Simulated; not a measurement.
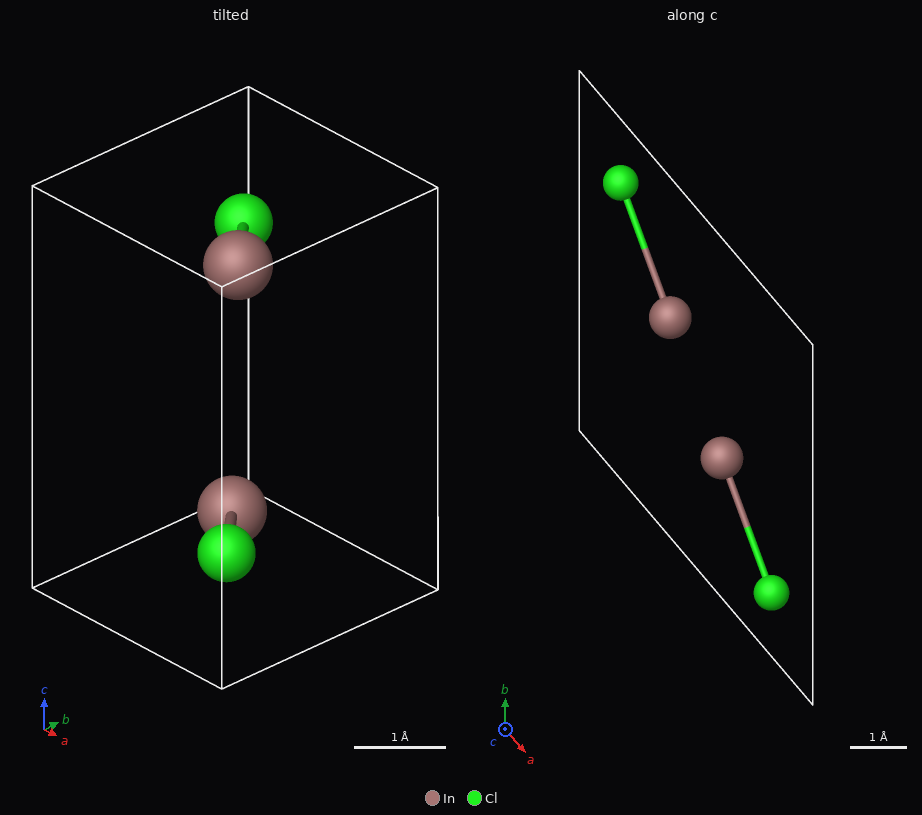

A ball-and-stick rendering, viewed slightly off an axis and along the c axis. The lines enclose the simulation cell; boundary atoms appear with their images.

The calculation's input:
```yaml
crystal:
  lattice:
    - [2.2465768319, -6.1070258898, 0.0]
    - [2.2465768319, 6.1070258898, 0.0]
    - [0.0, 0.0, 4.5284445636]
  atoms:
    - { symbol: In, position: [0.3893297942, 0.6106702058, 0.75] }
    - { symbol: In, position: [0.6106702058, 0.3893297942, 0.25] }
    - { symbol: Cl, position: [0.8230879625, 0.1769120375, 0.25] }
    - { symbol: Cl, position: [0.1769120375, 0.8230879625, 0.75] }
basis:
  ecutwfc: 420
kpoints:
  mp_grid: { grid: [8, 8, 6] }
hamiltonian:
  xc: pbe
scf:
  occupations: { method: gaussian, width: 0.02 }
output:
  forces: true
  stress: true
  eigenvalues: true
```
Run as:
```sh
dft run input.yaml --threads 1 --pin off --max-ram 1331MiB --backend cpu --events-out ev --progress --plain --runs-dir out
```

Calculation details: DFT PBE, scalar-relativistic, plane waves, PAW; plane-wave cutoff 420 eV, k-point mesh 8×8×6, Gaussian smearing of 0.02 eV, no spin polarisation.

> Predict the gap.

A semiconductor at this level, with a gap of 1.40 eV on the k-mesh (the true edges may lie between mesh points, so the gap can be somewhat smaller).

> Under what pressure is the structure?

The computed pressure is 1.4 GPa (compressed: it would expand). The stress isn't hydrostatic: its largest component is 4.1 GPa in size.

The structure was taken from a structure listed in the Materials Project. The cell was then strained or its atoms displaced on purpose. It was the input of a calculation with the program.

At this level of theory the cell isn't at rest (forces up to 0.8 eV/Å), so its distances can differ from those at equilibrium, the more so the softer the solid.

Cost: the PBE single point behind this (4 atoms in its input) took 24 s of wall time on one thread (processor not recorded). The program was a development build.
